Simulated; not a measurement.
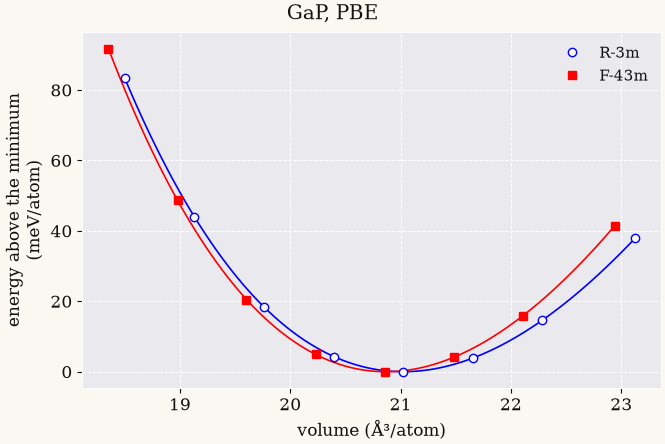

Figure. Energy above the minimum against volume, with one curve for each structure, for GaP. Each energy curve has its own zero, so the curves don't rank the structures.

Settings that differ: R-3m: k mesh 9×9×9; F-43m: k mesh 8×8×8.

The fitted equilibrium volumes, smallest first, are F-43m 20.87, R-3m 21.02 Å³/atom. The fitted bulk moduli, smallest first, are R-3m 69.2, F-43m 76.7 GPa.

Computed with an electronic-structure code: third-order Birch-Murnaghan fit to density functional energies at scaled volumes of the given relaxed cell, shape and atoms relaxed at each volume (as far as symmetry leaves them free); energies count from the fitted minimum; plane waves with PAW datasets, Γ-centred k mesh. Level: PBE, no spin polarisation.

```tsv
setting	value
wave cutoff	420 eV
occupations	Gaussian
smearing width	0.02 eV
```

Note: odd k mesh can miss points on the zone edge (R-3m).

Run times: 16 of the runs behind this (inputs of 2 to 4 atoms) took 1.4 to 50 s of wall time each (median 20 s), on one thread of Arm Neoverse V1 or Arm Neoverse V2. The hosts were shared, and the program was a development build.
